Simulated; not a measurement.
K2PtC2: band-structure calculation (part 1 of 2)

- system: K2PtC2 (P-3m1, 5 atoms in the cell)
- method: DFT, HSE06, plane waves, PAW, no spin polarisation (unnamed code)

The structure derives from a Materials Project entry. The geometry comes from this level: r2SCAN (a point of a series of strains). It belongs to a series of runs on one base structure; here: epitaxial_xy strain +5.0%. Figures and captions count atoms from 1; the log counts them from 0 in places.

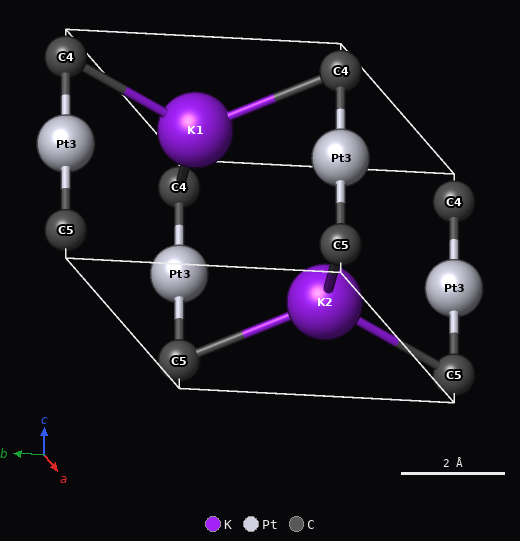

Figure 1. The input geometry (ball-and-stick view of the cell of the calculation, seen at an oblique angle; atoms are numbered from 1 in the order of the input).

### The input
```yaml
crystal:
  lattice:
    - [5.377002508, 0.0, 0.0]
    - [-2.688501254, 4.6566207682, 0.0]
    - [0.0, 0.0, 5.2047569097]
  atoms:
    - { symbol: K, position: [0.3333333333, 0.6666666667, 0.7706542297] }
    - { symbol: K, position: [0.6666666667, 0.3333333333, 0.2293457703] }
    - { symbol: Pt, position: [0.0, 0.0, 0.5] }
    - { symbol: C, position: [0.0, 0.0, 0.8783798496] }
    - { symbol: C, position: [0.0, 0.0, 0.1216201504] }
kpoints:
  mp_grid: { grid: [6, 6, 4] }
  band_path:
    path:
      - [0.0, 0.0, 0.0]
      - [0.5, 0.0, 0.0]
      - [0.3333333333, 0.3333333333, 0.0]
      - [0.0, 0.0, 0.5]
      - [0.5, 0.0, 0.5]
      - [0.3333333333, 0.3333333333, 0.5]
      - [0.0, 0.5, 0.5]
    npoints: 1
hamiltonian:
  xc: hse06
scf:
  occupations: { method: fixed }
  n_extra_bands: 5
output:
  forces: true
  stress: true
  eigenvalues: true
  write_density: true
  write_potential: true
  elf: true
  volumetric_format: npy
```

Machine: 4 threads of Arm Neoverse V2, 24 GiB of memory available, shared host.

Command:
```bash
dft run input.yaml --threads 4 --pin off --max-ram 4608MiB --backend cpu --events-out ev --progress --plain --runs-dir out
```

### Log
```
Warning: output.stress: scf.convergence.dr2_threshold = 1e-7 eV (the SCF's general default) is looser than the 5e-10 eV advised for a printed stress (1e-10 eV for each atom of the cell: 5). What an SCF threshold leaves in a stress goes as its square root, and in the free energy as the threshold itself, and one threshold admits the most on a small cell: of the crystals measured, under no hybrid functional and no lock of the moments, on runs that ended without the residual-converged pass, on stresses that held no estimate of that error, the worst erred by over 100 MPa in a component at 1e-7 eV an atom and by under 5 at 1e-10. Set scf.convergence.dr2_threshold to 5e-10 eV or tighter. The threshold is an SCF's pass mark: one that does not reach it within its budget of iterations ends unconverged, or closes short of it on a stop that the run arms, and scf.convergence.dr2_threshold's page says what that costs each kind of run
Warning: output.stress: scf.exx.energy_threshold = 1e-6 eV is looser than the 5e-8 eV advised for a stress under a hybrid functional (1e-8 eV for each atom of the cell: 5). Every SCF of the exchange loop can meet its threshold on dr2 while the loop round them stops early: no threshold on dr2 bounds what that leaves in the stress. Set scf.exx.energy_threshold to 5e-8 eV or tighter. The threshold is the loop's pass mark: a loop that does not reach it within its budget of cycles ends unconverged, and scf.exx.energy_threshold's page has the law
scf.n_extra_bands = 5 over 22 filled bands (N_el = 44.0): the run solves 27 bands
Engine: dft, aarch64-unknown-linux-gnu
Pseudopotentials: kind: paw
Pseudopotential: K, paw, valence charge 9, recommended cutoff 420 eV (normal), K.paw
Pseudopotential: Pt, paw, valence charge 18, recommended cutoff 420 eV (normal), Pt.paw
Pseudopotential: C, paw, valence charge 4, recommended cutoff 420 eV (normal), C.paw
Functional definition: HSE06
  parameter a = 0.25
  parameter omega = 0.11/bohr
  exchange = pbe_x - a*pbe_x_sr(omega) + a*exact_x_sr(omega)
  correlation = pbe_c
davidson cushion auto → on  (no smearing: the cushion is to keep the highest requested band from converging to the state above it; pin scf.eigensolver.cushion to override)
Crystal: 5 atoms, lattice volume = 130.320 Å³
Basis set: ecut = 420 eV, 2567 PW (Γ), exchange–correlation on 72×72×72 points (8 copies of the dense FFT grid, shifted against one another)
Bands: 27, of which v1, the nominal top of the filled ones, is band 22 counted from 1 (21 counted from 0)
Symmetry: 12 space group operations
Space group: P-3m1 (ITA 164), of the structure as read, at distance tolerance 5.1e-5 Å
k-points: 24 of 144
Non-local potential: K, projectors of the file, l = 0: 3, l = 1: 2, l = 2: 2
Non-local potential: Pt, projectors of the file, l = 0: 3, l = 1: 2, l = 2: 2, l = 3: 1
Non-local potential: C, projectors of the file, l = 0: 2, l = 1: 2, l = 2: 1
PAW form: soft (Blöchl's): semilocal exchange-correlation on the pseudo side does not see the compensation charge
PAW frozen core: K, regenerated for the run's functional, and the local potential with it (the file was generated under x = pbe(κ = 0.804, μ = 0.2195149727645171), c = pbe(β = 0.06672455060314922))
PAW frozen core: Pt, regenerated for the run's functional, and the local potential with it (the file was generated under x = pbe(κ = 0.804, μ = 0.2195149727645171), c = pbe(β = 0.06672455060314922))
PAW frozen core: C, regenerated for the run's functional, and the local potential with it (the file was generated under x = pbe(κ = 0.804, μ = 0.2195149727645171), c = pbe(β = 0.06672455060314922))
PAW one-centre angular grid: K, 110 points (default); XC on 64 Gauss nodes
PAW one-centre angular grid: Pt, 590 points (default); XC on 64 Gauss nodes
PAW one-centre angular grid: C, 110 points (default); XC on 64 Gauss nodes
Initial density: superposition of atomic densities (neutral atoms: chi_scale 0, normalization atom), corrected by the library's trained network
Initial wavefunctions: pseudopotential atomic-orbital guess
Functional: x = pbe(κ = 0.804, μ = 0.2195149727645171), c = pbe(β = 0.06672455060314922), warm-up for x = pbe(κ = 0.804, μ = 0.2195149727645171) + 0.25 (exact − pbe) at short range (hse, ω = 0.20786987370883472 Å⁻¹), c = pbe(β = 0.06672455060314922); HSE06 as pw.x's `hse` composes it (authors' and Libxc's form: `xc: wpbeh`)
SCF iter   1: F=—  HF=-16100.897597 eV  |F-HF|=—  |Δ(HF+E_count)|=         —  Δρ=2.10e-3  dr2=5.76e-3  ethr=1.77e-3  ⟨swp⟩=12.5  Hψ=3246  notcnv=0
preconditioner: auto → none  [insulator: Δε(μ)=0.779 eV  Ē_g=11.411 eV  n_scr=20 (ndim 8)  ℏωp=18.4 eV  f_vac=0.177]
SCF iter   2: F=—  HF=-16100.901934 eV  |F-HF|=—  |Δ(HF+E_count)|=   4.34e-3  Δρ=1.86e-3  dr2=7.80e-3  ethr=1.31e-5  ⟨swp⟩=6.1  Hψ=2445  notcnv=0  defer=6
iter 3 solved again at ethr=5.04e-7 eV; its pass at ethr=1.31e-5 eV (dr2=2.22e-4 eV) is discarded
SCF iter   3: F=—  HF=-16100.900806 eV  |F-HF|=—  |Δ(HF+E_count)|=   1.13e-3  Δρ=4.76e-4  dr2=2.25e-4  ethr=5.04e-7  ⟨swp⟩=3.8  Hψ=3314  notcnv=0  defer=5
SCF iter   4: F=-16100.901304 eV  HF=-16100.901274 eV  |F-HF|=3.03e-5  |Δ(HF+E_count)|=   4.67e-4  Δρ=1.30e-4  dr2=2.07e-5  ethr=5.04e-7  ⟨swp⟩=4.7  Hψ=1880  notcnv=0  defer=2
SCF 1 stopped early in 4 iterations: F = -16100.901304 eV  dr2 = 2.07e-5
  greatest PAW one-centre occupation: 1.000 electrons in one spin orbital (limit 2), on the Pt atom at site 2 (counted from 0), in its partial waves of l = 0
Initial density: handed on by an earlier stage of this run
Initial wavefunctions: those handed on with the density
Functional: x = pbe(κ = 0.804, μ = 0.2195149727645171) + 0.25 (exact − pbe) at short range (hse, ω = 0.20786987370883472 Å⁻¹), c = pbe(β = 0.06672455060314922); HSE06 as pw.x's `hse` composes it (authors' and Libxc's form: `xc: wpbeh`)
Exchange kernel: α = 0.2500, screened, ω = 0.2079 Å⁻¹, Wigner–Seitz truncation, v(0) = 1046.5924 eV·Å³, q-mesh 6×6×4, nearest image of the exchange supercell L = 20.82 Å, pair-density grid 24×24×24, without the augmentation charges, whose exchange is taken in its separable form by FFT convolution over the k-point mesh (sized by the pseudopotential files, 32×32×36 at the most), smooth part of the exact exchange by density-matrix convolution
Frozen-core exchange: fock
SCF iter   1: F=—  HF=-16104.934054 eV  |F-HF|=—  |Δ(HF+E_count)|=         —  Δρ=8.81e-3  dr2=1.72e-1  ethr=4.70e-7  ⟨swp⟩=9.1  Hψ=3930  notcnv=0
preconditioner: auto → none  [insulator: Δε(μ)=1.641 eV  Ē_g=13.130 eV  n_scr=20 (ndim 8)  ℏωp=18.4 eV  f_vac=0.178]
SCF iter   2: F=—  HF=-16104.920264 eV  |F-HF|=—  |Δ(HF+E_count)|=   1.38e-2  Δρ=7.57e-3  dr2=1.32e-1  ethr=4.70e-7  ⟨swp⟩=7.5  Hψ=3250  notcnv=0  defer=2
SCF iter   3: F=—  HF=-16104.892784 eV  |F-HF|=—  |Δ(HF+E_count)|=   2.75e-2  Δρ=1.82e-3  dr2=3.16e-3  ethr=4.70e-7  ⟨swp⟩=6.1  Hψ=2827  notcnv=0
SCF iter   4: F=—  HF=-16104.904272 eV  |F-HF|=—  |Δ(HF+E_count)|=   1.15e-2  Δρ=8.90e-4  dr2=1.32e-3  ethr=4.70e-7  ⟨swp⟩=5.2  Hψ=2583  notcnv=0
SCF iter   5: F=—  HF=-16104.903933 eV  |F-HF|=—  |Δ(HF+E_count)|=   3.39e-4  Δρ=1.50e-4  dr2=4.81e-5  ethr=4.70e-7  ⟨swp⟩=4.2  Hψ=2023  notcnv=0
SCF iter   6: F=—  HF=-16104.904201 eV  |F-HF|=—  |Δ(HF+E_count)|=   2.68e-4  Δρ=1.80e-4  dr2=1.46e-5  ethr=6.24e-8  ⟨swp⟩=5.2  Hψ=2092  notcnv=0  defer=6
SCF iter   7: F=-16104.904197 eV  HF=-16104.904198 eV  |F-HF|=1.02e-6  |Δ(HF+E_count)|=   3.65e-6  Δρ=5.78e-5  dr2=1.75e-6  ethr=3.23e-8  ⟨swp⟩=2.9  Hψ=1477  notcnv=0
SCF 2 stopped early in 7 iterations: F = -16104.904197 eV  dr2 = 1.75e-6
  Residual-converged pass: ⟨swp⟩=4.0  Hψ=2019  notcnv=0  max |occ|·‖R‖ = 6.3e-6 eV (tolerance 6.7e-6 eV)  dr2=1.70e-6  dr2_onsite=1.06e-7  max |Δocc| = 0.0e0
hybrid outer 1: dexx = +1.418e-2 eV, tail = 3.68e-5 eV
Exchange kernel: α = 0.2500, screened, ω = 0.2079 Å⁻¹, Wigner–Seitz truncation, v(0) = 1046.5924 eV·Å³, q-mesh 6×6×4, nearest image of the exchange supercell L = 20.82 Å, pair-density grid 24×24×24, without the augmentation charges, whose exchange is taken in its separable form by FFT convolution over the k-point mesh (sized by the pseudopotential files, 32×32×36 at the most), smooth part of the exact exchange by density-matrix convolution
Frozen-core exchange: fock
SCF iter   1: F=—  HF=-16104.904264 eV  |F-HF|=—  |Δ(HF+E_count)|=         —  Δρ=6.77e-5  dr2=2.77e-6  ethr=4.18e-7  ⟨swp⟩=4.1  Hψ=1661  notcnv=0
preconditioner: auto → none  [insulator: Δε(μ)=1.494 eV  Ē_g=13.075 eV  n_scr=20 (ndim 8)  ℏωp=18.4 eV  f_vac=0.188]
SCF iter   2: F=—  HF=-16104.904263 eV  |F-HF|=—  |Δ(HF+E_count)|=   4.93e-7  Δρ=2.28e-5  dr2=2.21e-7  ethr=5.15e-9  ⟨swp⟩=4.9  Hψ=1931  notcnv=0  defer=3
SCF iter   3: F=—  HF=-16104.904264 eV  |F-HF|=—  |Δ(HF+E_count)|=   5.89e-7  Δρ=5.67e-6  dr2=2.36e-8  ethr=3.10e-10  ⟨swp⟩=5.9  Hψ=2155  notcnv=0  defer=18
SCF iter   4: F=—  HF=-16104.904264 eV  |F-HF|=—  |Δ(HF+E_count)|=   4.99e-9  Δρ=9.91e-7  dr2=3.88e-9  ethr=3.94e-11  ⟨swp⟩=3.1  Hψ=1679  notcnv=0  defer=5
SCF iter   5: F=-16104.904264 eV  HF=-16104.904264 eV  |F-HF|=3.40e-10  |Δ(HF+E_count)|=   3.07e-8  Δρ=1.56e-6  dr2=1.18e-9  ethr=2.31e-12 (applied; sched 1.37e-12)  ⟨swp⟩=6.8  Hψ=2544  notcnv=0  defer=21
SCF 3 converged in 5 iterations: F = -16104.904264 eV  dr2 = 1.18e-9
  Residual-converged pass: ⟨swp⟩=2.1  Hψ=1300  notcnv=0  max |occ|·‖R‖ = 6.8e-7 eV (tolerance 7.0e-7 eV)  dr2=1.18e-9  dr2_onsite=4.81e-11  max |Δocc| = 0.0e0
```

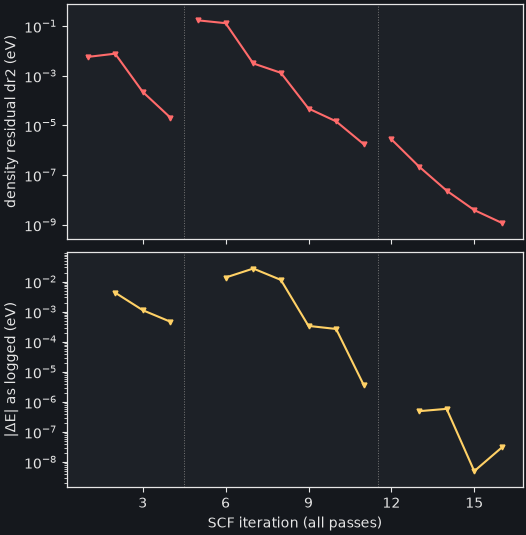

Figure 2. Convergence of the self-consistent field: density residual dr2 and size of the energy change against the SCF iteration. The run starts with a semilocal functional; after that each stretch between dotted lines is one SCF of the hybrid functional between two exact rebuilds of the exchange operator by the outer loop. Early passes are stopped at a loose threshold. The passes take 4, 7 and 5 iterations.

```
hybrid outer 2: dexx = +1.168e-6 eV, tail = 2.60e-8 eV, Δε = 1.80e-3 eV (about 4.97e-5 eV left of the loop's levels), ΔF = 2.21e-3 eV/Å (tail 5.64e-4)
the search or the solves at the SCF's close seem to have found levels that the self-consistency loop had missed (the run counts 1). By its estimate they hold under 1e-12 electrons; where the run keeps them, the occupations were computed again with them
NSCF: frozen V_eff on 7 k-points
hybrid SCF converged: 2 outer / 12 inner (+4 warm-up), last move |dexx| = 1.17e-6 eV, tail = 2.60e-8 eV
Stability not checked: this state was not tested for a lower state beside it, because the functional holds exact exchange (a hybrid, or Hartree-Fock), whose exchange loop this test does not read (fock_operator; see scf.lower_state_search)
Free energy (F): -16104.904264 eV
Frozen-core exchange: fock
Harris-Foulkes:  -16104.904264 eV  (|F-HF|=3.40e-10)
Internal energy: -16104.904264 eV  (E = F + TS)
E sigma→0 (E₀):  -16104.904264 eV
Fermi energy:    4.696440 eV
--- Per-component energies (eV) ---
  E_band       = -724.538151
  E_kinetic    = 1321.959232
  E_local      = -4773.927575  (includes V_loc(G=0)·N_el)
  E_nonlocal   = 281.227065
  E_hartree    = 1821.937984
  E_xc         = -501.032537
  E_vxc        = -594.521895  (∫ρ·V_xc dr)
  E_exx        = -129.048109  (= α·E_x^exact, valence–valence)
  E_paw        = -11216.773131  (= ΣΔE_a)
  E_vpaw       = -345.054151  (= ΣTr[D̂ρ^β])
  E_aug_tail   = 0.000209  (compensation charges beyond the density's cutoff)
  E_ewald      = -2906.902918
  E_core_change = -2.344485  (= ΣΔE_core)
  E_smearing   = -0.000000  (= −TS)
  E_closure    = 0.000000  (closes the sum)
  Σ components = -16104.904264   (vs F -16104.904264, Δ=0.00e0)
--- Forces (eV/Å), atoms counted from 1 ---
  atom   1  K      0.00000000     0.00000000     0.00213620
  atom   2  K      0.00000000    -0.00000000    -0.00213620
  atom   3  Pt     0.00000000     0.00000000     0.00000000
  atom   4  C      0.00000000     0.00000000     0.57533193
  atom   5  C     -0.00000000    -0.00000000    -0.57533193
  max |Σ_I F_I| component: 2.22e-16 eV/Å
--- Stress (GPa, compression-positive) ---
       -1.860975      -0.000000      -0.000000
       -0.000000      -1.860975       0.000000
       -0.000000       0.000000      -0.041118
  P = ⅓ Tr σ = -1.2544 GPa (-12.544 kbar)
--- Band table (eV; the first three rows and the last of 24) ---
  k-point 0: bands = ["-96.2920", "-49.6402", "-49.0771", "-49.0771", "-28.5243", "-28.4932", "-10.8699", "-10.6837", "-10.6837", "-10.6315", "-10.5813", "-10.5813", "-10.4688", "-2.3525", "-1.2360", "1.5524", "1.5524", "1.8242", "1.8242", "2.2737", "2.8183", "2.8183", "8.6390", "9.4078", "10.5145", "10.5145", "10.8970"]
  k-point 1: bands = ["-96.2920", "-49.6405", "-49.0770", "-49.0770", "-28.5204", "-28.4968", "-10.8428", "-10.6733", "-10.6695", "-10.6695", "-10.5946", "-10.5946", "-10.3552", "-3.7542", "0.4840", "0.5676", "0.5676", "2.3590", "2.8144", "2.8144", "3.3874", "3.3874", "8.4601", "8.8948", "8.8948", "9.9766", "11.4778"]
  k-point 2: bands = ["-96.2920", "-49.6408", "-49.0768", "-49.0768", "-28.5145", "-28.5024", "-10.8096", "-10.7159", "-10.6451", "-10.6451", "-10.6180", "-10.6180", "-10.2366", "-4.4905", "0.1877", "0.1877", "1.6106", "2.4282", "2.8135", "2.8135", "4.6964", "4.6964", "7.5291", "7.5291", "8.3582", "10.3237", "11.2478"]
  k-point 23: bands = ["-96.2920", "-49.6410", "-49.0766", "-49.0766", "-28.5078", "-28.5078", "-10.9022", "-10.7805", "-10.7805", "-10.6290", "-10.5831", "-10.5831", "-10.0523", "-4.4293", "0.1416", "0.1416", "1.7459", "2.8451", "2.8451", "3.0248", "4.6274", "4.6274", "6.7264", "6.7264", "9.8195", "9.8195", "11.0145"]
```

Run time: the HSE06 single point behind this (5 atoms in its input) took 85 s of wall time on 4 threads of Arm Neoverse V2. The machine was shared with other jobs. The unnamed code was a development build.
